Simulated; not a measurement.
Geometry relaxation, with input and output: SiO$_{2}$ (part 2 of 2)

Continued. System: SiO$_{2}$ (12 atoms in the cell). Method: DFT LDA, scalar-relativistic, plane waves, PAW; cutoff 420 eV, 6×4×6 k-mesh, Gaussian smearing of 0.02 eV. The structure derives from a Materials Project entry. The run did not end well. It belongs to a series of runs on one base structure; here: volume × 1.06, shape and atoms relaxed.

Geometry of the input (Å; fractional positions):
```
5.0107  0.0000  -0.0228
0.0000  8.3086  0.0000
-2.4847  0.0000  4.4749
Si 0.5803  0.9386  0.3287
Si 0.4197  0.4386  0.6713
Si 0.2517  0.0639  0.6715
Si 0.7483  0.5639  0.3285
O  0.8874  0.0468  0.4425
O  0.1126  0.5468  0.5575
O  0.3245  0.0013  0.0001
O  0.5550  0.4557  0.4422
O  0.3437  0.2512  0.6873
O  0.6755  0.5013  0.9999
O  0.4450  0.9557  0.5578
O  0.6563  0.7512  0.3127
```

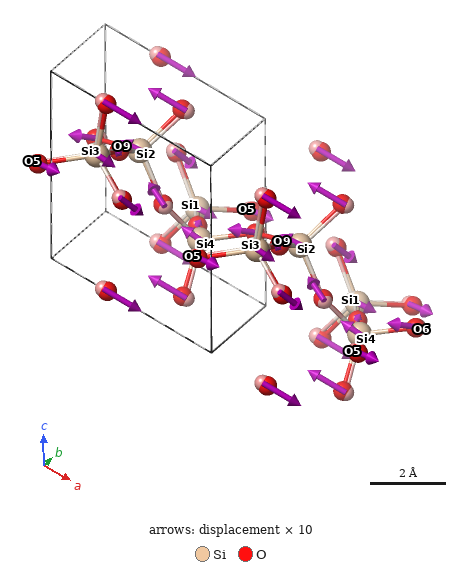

**Figure 1.** Start (faint) and end (solid) with the displacements (without the part carried along by the change of the cell) as pink arrows, magnified 10 times (ball-and-stick view of the cell of the calculation, repeated 2 × 1 × 1, with bonded neighbours outside it, seen slightly off an axis). The run was cut off at its time limit before it had confirmed the relaxation, so the last structure need not be the relaxed one. The largest moves relative to the cell, 0.12 Å, are those of O7 and O10. By element the largest moves are O 0.12 Å, Si 0.07 Å. The drawn cell changes at constant volume: a 5.011 → 5.029 Å (+0.4 %), b 8.309 → 8.318 Å (+0.1 %), c 5.118 → 5.104 Å (−0.3 %), β 119.3° → 119.5°. Among the contacts that change: Si1–O11 1.623 → 1.607 Å, Si1–O12 1.614 → 1.599 Å. Among the angles that change: Si1–O5–Si3 147.3° → 151.3°. The space group stays C222_1 (No. 20). The energy falls by 5.8 meV per atom in 3 geometry steps. The largest force component goes from 0.29 to 0.013 eV/Å. Pressure: −4.92 GPa at the start and −0.79 GPa at the end. (Atoms are counted from 1 in the order of the input.)

```
Step cancelled. What follows is not a result of the run: it is the report of the last solve that finished, which converged after 6 SCF iterations.
Free energy (F): -6890.697086 eV
Harris-Foulkes:  -6890.697086 eV  (|F-HF|=1.36e-7)
Internal energy: -6890.697086 eV  (E = F + TS)
E sigma→0 (E₀):  -6890.697086 eV
Fermi energy:    3.158612 eV
--- Per-component energies (eV) ---
  E_band       = -413.738748
  E_kinetic    = 1602.892026
  E_local      = -4878.567130  (includes V_loc(G=0)·N_el)
  E_nonlocal   = 502.203171
  E_hartree    = 1808.706749
  E_xc         = -802.232714
  E_vxc        = -938.726981  (∫ρ·V_xc dr)
  E_paw        = -3133.023216  (= ΣΔE_a)
  E_vpaw       = -318.950281  (= ΣTr[D̂ρ^β])
  E_aug_tail   = 0.021366  (compensation charges beyond the density's cutoff)
  E_ewald      = -1991.810033
  E_core_change = 1.112695  (= ΣΔE_core)
  E_smearing   = -0.000000  (= −TS)
  E_closure    = -0.000000  (closes the sum)
  Σ components = -6890.697086   (vs F -6890.697086, Δ=0.00e0)
--- Forces (eV/Å), atoms counted from 1 ---
  atom   1  Si    -0.00117811     0.01338406    -0.00159198
  atom   2  Si     0.00117811     0.01338406     0.00159198
  atom   3  Si    -0.00243466    -0.01311509     0.00139970
  atom   4  Si     0.00243466    -0.01311509    -0.00139970
  atom   5  O      0.00397950    -0.00018516    -0.00312107
  atom   6  O     -0.00397950    -0.00018516     0.00312107
  atom   7  O      0.00226385     0.00091852    -0.00270406
  atom   8  O      0.00078783     0.00188896    -0.00611764
  atom   9  O     -0.00069977    -0.00290749     0.00209597
  atom  10  O     -0.00226385     0.00091852     0.00270406
  atom  11  O     -0.00078783     0.00188896     0.00611764
  atom  12  O      0.00069977    -0.00290749    -0.00209597
  max |Σ_I F_I| component: 3.24e-5 eV/Å
--- Stress (GPa, compression-positive) ---
       -1.481717      -0.000000      -0.001970
       -0.000000      -1.439628      -0.000000
       -0.001970      -0.000000      -1.499026
  P = ⅓ Tr σ = -1.4735 GPa (-14.735 kbar)
--- Band table (eV; the first three rows and the last of 60) ---
  k-point 0: bands = ["-18.7503", "-18.3145", "-17.3067", "-16.6145", "-16.6066", "-16.5970", "-16.5809", "-16.5773", "-9.3656", "-8.1447", "-6.1507", "-5.4468", "-5.3762", "-5.2761", "-5.1711", "-5.0125", "-2.6301", "-2.2865", "-2.0493", "-2.0240", "-1.8554", "-1.5187", "-1.4854", "-1.4644", "-1.4262", "-1.4176", "-0.7707", "-0.3780", "0.0235", "0.1634", "0.3434", "0.4257", "5.8862", "8.2108", "8.6979", "9.2267", "9.2850", "9.6452", "10.0279", "10.2921", "10.7767", "10.8529", "11.7866", "11.9336"]
  k-point 1: bands = ["-18.6761", "-18.2326", "-17.3981", "-16.7160", "-16.6242", "-16.6108", "-16.6042", "-16.5909", "-9.1560", "-7.9346", "-6.3678", "-5.3972", "-5.3797", "-5.2862", "-5.0930", "-4.9379", "-2.6566", "-2.2812", "-2.1440", "-1.9777", "-1.8911", "-1.7233", "-1.6420", "-1.4699", "-1.3432", "-1.2263", "-0.8183", "-0.5833", "-0.0862", "0.0696", "0.2303", "0.4259", "6.2375", "8.5046", "8.7836", "9.3319", "9.4200", "9.6314", "10.2849", "10.3063", "10.6873", "11.0979", "11.3991", "11.7395"]
  k-point 2: bands = ["-18.4778", "-18.0108", "-17.6406", "-17.0456", "-16.6439", "-16.6194", "-16.6129", "-16.6041", "-8.6469", "-7.4199", "-6.8499", "-5.6770", "-5.2482", "-5.1290", "-4.9275", "-4.8430", "-2.7035", "-2.2819", "-2.2114", "-2.1980", "-2.0482", "-1.8117", "-1.8073", "-1.4730", "-1.2201", "-1.0370", "-0.9010", "-0.8463", "-0.3719", "-0.1180", "-0.0359", "0.4288", "7.1242", "8.9843", "9.1061", "9.3804", "9.5632", "9.7050", "10.2676", "10.4859", "10.5565", "11.2685", "11.4332", "11.7582"]
  k-point 59: bands = ["-18.1739", "-18.1739", "-17.4606", "-17.4606", "-16.6285", "-16.6285", "-16.6046", "-16.6046", "-7.9889", "-7.9889", "-6.3654", "-6.3654", "-5.0156", "-5.0156", "-4.8684", "-4.8684", "-2.6218", "-2.6218", "-2.3054", "-2.3054", "-1.9179", "-1.9179", "-1.6530", "-1.6530", "-1.1916", "-1.1916", "-0.5622", "-0.5622", "-0.2570", "-0.2570", "0.0480", "0.0480", "8.5422", "8.5422", "8.8667", "8.8667", "9.9282", "9.9282", "10.3995", "10.3995", "10.8389", "10.8389", "11.4428", "11.4428"]
End of that report.
Error: SIGTERM received: cancelled by the caller after 4 completed ionic steps
```

**Trajectory as extended XYZ (Å, eV, eV/Å), 4 frames, from step=1 to step=4**
```
12
Lattice="5.0107 0.0000 -0.0228 0.0000 8.3086 0.0000 -2.4847 0.0000 4.4749" Properties=species:S:1:pos:R:3:forces:R:3 step=1 energy=-6890.62707 pressure_GPa=-4.92
Si    2.0911    7.7982    1.4577    0.0194  -0.0175   0.0054
Si    0.4348    3.6439    2.9944   -0.0194  -0.0175  -0.0054
Si   -0.4071    0.5312    2.9990    0.0193   0.0174  -0.0058
Si    2.9331    4.6855    1.4531   -0.0193   0.0174   0.0058
O     3.3470    0.3886    1.9597    0.0091  -0.2262   0.1708
O    -0.8210    4.5429    2.4924   -0.0091  -0.2262  -0.1708
O     1.6254    0.0108   -0.0068    0.2894  -0.0003  -0.0012
O     1.6820    3.7861    1.9662   -0.0078   0.2263   0.1713
O     0.0143    2.0875    3.0678   -0.0002   0.0003  -0.0509
O     0.9006    4.1651    4.4589   -0.2894  -0.0003   0.0012
O     0.8440    7.9405    2.4859    0.0078   0.2263  -0.1713
O     2.5117    6.2419    1.3843    0.0002   0.0003   0.0509
12
Lattice="5.0171 0.0000 -0.0228 0.0000 8.3157 0.0000 -2.4879 0.0000 4.4654" Properties=species:S:1:pos:R:3:forces:R:3 step=2 energy=-6890.65341 pressure_GPa=-4.05
Si    2.1144    7.8055    1.4564   -0.0031  -0.0082  -0.0128
Si    0.4147    3.6476    2.9862    0.0031  -0.0082   0.0128
Si   -0.3870    0.5310    2.9906   -0.0030   0.0082   0.0127
Si    2.9162    4.6889    1.4520    0.0030   0.0082  -0.0127
O     3.3726    0.3795    1.9588   -0.0118  -0.2152   0.1135
O    -0.8435    4.5373    2.4838    0.0118  -0.2152  -0.1135
O     1.6566    0.0108   -0.0070    0.2368  -0.0003  -0.0010
O     1.6627    3.7989    1.9656    0.0127   0.2153   0.1136
O     0.0142    2.0893    3.0573   -0.0002   0.0002  -0.0474
O     0.8726    4.1686    4.4496   -0.2368  -0.0003   0.0010
O     0.8664    7.9567    2.4770   -0.0127   0.2153  -0.1136
O     2.5149    6.2472    1.3853    0.0002   0.0002   0.0474
12
Lattice="5.0231 0.0000 -0.0229 0.0000 8.3355 0.0000 -2.4911 0.0000 4.4495" Properties=species:S:1:pos:R:3:forces:R:3 step=3 energy=-6890.67532 pressure_GPa=-1.26
Si    2.1708    7.8276    1.4562   -0.5130  -0.2987  -0.1074
Si    0.3612    3.6598    2.9704    0.5130  -0.2987   0.1074
Si   -0.3337    0.5288    2.9742   -0.5130   0.2990   0.1131
Si    2.8658    4.6965    1.4524    0.5130   0.2990  -0.1131
O     3.4237    0.3400    1.9587    0.5357   0.1867   0.3332
O    -0.8917    4.5078    2.4679   -0.5357   0.1867  -0.3332
O     1.7439    0.0107   -0.0075    0.0040  -0.0001  -0.0001
O     1.6177    3.8483    1.9661   -0.5345  -0.1877   0.3391
O     0.0141    2.0943    3.0300   -0.0001   0.0009  -0.0491
O     0.7882    4.1785    4.4341   -0.0040  -0.0001   0.0001
O     0.9144    8.0160    2.4605    0.5345  -0.1877  -0.3391
O     2.5180    6.2620    1.3966    0.0001   0.0009   0.0491
12
Lattice="5.0291 0.0000 -0.0229 0.0000 8.3183 0.0000 -2.4940 0.0000 4.4534" Properties=species:S:1:pos:R:3:forces:R:3 step=4 energy=-6890.69709 pressure_GPa=-0.79
Si    2.1666    7.8078    1.4552   -0.0012   0.0134  -0.0016
Si    0.3684    3.6486    2.9753    0.0012   0.0134   0.0016
Si   -0.3409    0.5313    2.9791   -0.0024  -0.0131   0.0014
Si    2.8760    4.6905    1.4514    0.0024  -0.0131  -0.0014
O     3.4343    0.3323    1.9715    0.0040  -0.0002  -0.0031
O    -0.8993    4.4914    2.4590   -0.0040  -0.0002   0.0031
O     1.7530    0.0107   -0.0075    0.0023   0.0009  -0.0027
O     1.6131    3.8474    1.9790    0.0008   0.0019  -0.0061
O     0.0141    2.0900    3.0309   -0.0007  -0.0029   0.0021
O     0.7820    4.1698    4.4380   -0.0023   0.0009   0.0027
O     0.9220    8.0065    2.4515   -0.0008   0.0019   0.0061
O     2.5210    6.2492    1.3996    0.0007  -0.0029  -0.0021
```

**Outcome**

| quantity | value |
| --- | --- |
| outcome | stopped at the time limit |
| space group (tolerance 0.01 Å) | C222₁ (20) |
| final cell | a = 5.029 Å, b = 8.318 Å, c = 5.104 Å, α = 90.00°, β = 119.51°, γ = 90.00° |
| wall time | 2 min (CPU time 4 min) |
| peak memory | 0.69 GiB |

**What went wrong**

The run was cut off by its time limit, so the output is incomplete.

Hardware used: 2 threads of AMD EPYC 7R43 (Zen 3). The host was shared with other jobs. The program was a development build.
